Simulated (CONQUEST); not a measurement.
**A series of single points on CaC₂**

System: CaC₂ (I4/mmm, 6 atoms in the cell).
Method: Kohn-Sham DFT of a periodic cell, PBEsol, PseudoDojo NC PBEsol, no spin polarisation (CONQUEST 1.3).

The 7 runs differ only in the geometry, by an even scaling of the cell at fixed fractional positions. The structure derives from a Materials Project entry.

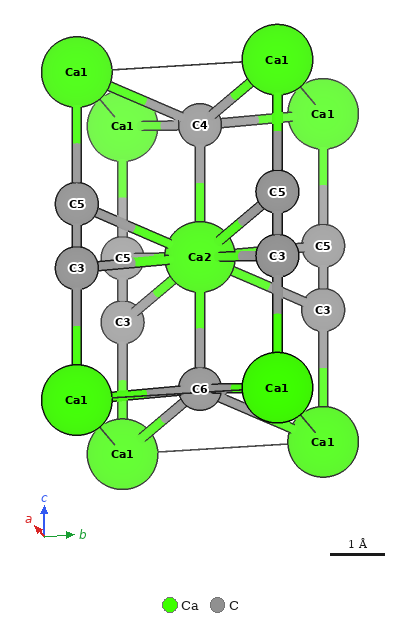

Figure 1. The structure of run 4 (ball-and-stick view of the cell of the calculation, seen at an oblique angle; atoms are numbered from 1 in the order of the input). An atom can appear more than once, as a periodic image.

## Input of run 4
```
IO.Title CaC2
IO.Coordinates coords.dat
IO.FractionalAtomicCoords T
IO.Iprint 2
IO.Iprint_init 1
General.NumberOfSpecies 2
General.PseudopotentialType hamann
AtomMove.TypeOfRun static
AtomMove.FullStress T
Grid.PointsAlongX 40
Grid.PointsAlongY 40
Grid.PointsAlongZ 60
DM.SolutionMethod diagon
Diag.MPMesh T
Diag.GammaCentred T
Diag.MPMeshX 7
Diag.MPMeshY 7
Diag.MPMeshZ 4
Diag.kT 0.00183747
minE.SCTolerance 1e-6
SC.MaxIters 100
IO.AtomChargeOutput T
%block ChemicalSpeciesLabel
1 40.080 Ca
2 12.010 C
%endblock
```

Command:
```bash
OMP_NUM_THREADS=1 Conquest
```

Lattice vectors (Å) and fractional positions of run 4:
```
   3.868597    0.000000    0.000000
   0.000000    3.868597    0.000000
   0.000000    0.000000    6.404222
Ca  0.000000  0.000000  0.000000
Ca  0.500000  0.500000  0.500000
C   0.000000  0.000000  0.402107
C   0.500000  0.500000  0.902107
C   0.000000  0.000000  0.597893
C   0.500000  0.500000  0.097893
```

Run 5 has the same physical settings and fractional positions; its lattice vectors (Å) are:
```
   3.894218    0.000000    0.000000
   0.000000    3.894218    0.000000
   0.000000    0.000000    6.446636
```

## Results, with one run withheld

```csv
run,volume per atom (Å³),"free energy per atom, from the lowest run given (meV)",pressure (GPa),gap on the mesh (eV)
1,15.016,28.99,8.42,1.13
2,15.335,14.55,5.99,1.18
3,15.655,5.17,3.57,1.22
4,15.974,0.00,1.55,1.26
5,16.294,?,?,?
6,16.613,1.54,−2.15,1.33
7,16.933,7.31,−3.71,1.36
```

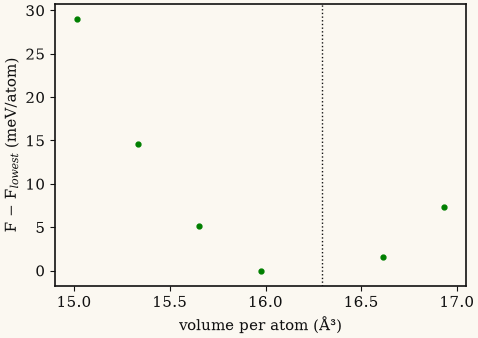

Figure 2. Free energy per atom of the runs given; the dotted line marks run 5.

Estimate the energy of run 5 from the others.

A cubic polynomial in V^(−2/3) (the Birch–Murnaghan form), fitted to the 6 runs given, misses them by at most 0.08 meV per atom. With x = V^(−2/3) − 0.15817 Å⁻², it reads F = 0.88883 + 1870.2 x + 4.4061e+05 x² + 3.8963e+05 x³ (meV per atom). At run 5 it gives −1.01 meV per atom, and the run itself gives −1.03. The slope of the fit gives a pressure −dF/dV of −0.40 GPa there, and the run prints −0.44 GPa. The fit has its minimum at 16.223 Å³ per atom, where V d²F/dV² gives 93.6 GPa. Cell shape and fractional positions are held, so this is the stiffness under even scaling; the relaxed bulk modulus wasn't computed. The gap on the mesh goes, without turning, from 1.13 eV in run 1 to 1.36 eV in run 7; run 5 has 1.30 eV. These are gaps of this functional on this mesh, which can miss the band edges; they aren't the measured gap.

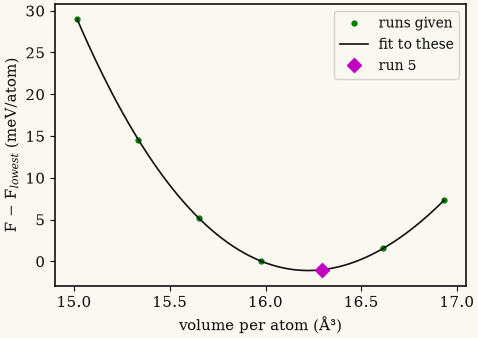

Figure 3. The fit and the withheld run.

## Some lines of the output (run 5)
```
[...]
      Using Fermi-Dirac smearing
          DFT Total Energy                 :      -101.088677036046818 Ha
          DFT Total Energy                 :      -101.238322800594460 Ha
          DFT Total Energy                 :      -101.242808274004062 Ha
          DFT Total Energy                 :      -101.243005773792689 Ha
          DFT Total Energy                 :      -101.243033528087309 Ha
          DFT Total Energy                 :      -101.243035568772768 Ha
          DFT Total Energy                 :      -101.243035898461414 Ha
      |* DFT total energy        =      -101.243035898461414 Ha
    force: Average pressure:     -0.44348811 GPa
```

Notes: With a small basis of atomic orbitals these values can differ much from converged plane-wave results.

Run times: 7 timed runs behind this (PBEsol equation of state) took 83 to 96 s of wall time each (median 90 s), on one thread of Intel Xeon 6975P-C (Granite Rapids). The hosts were shared, so the times are rough.
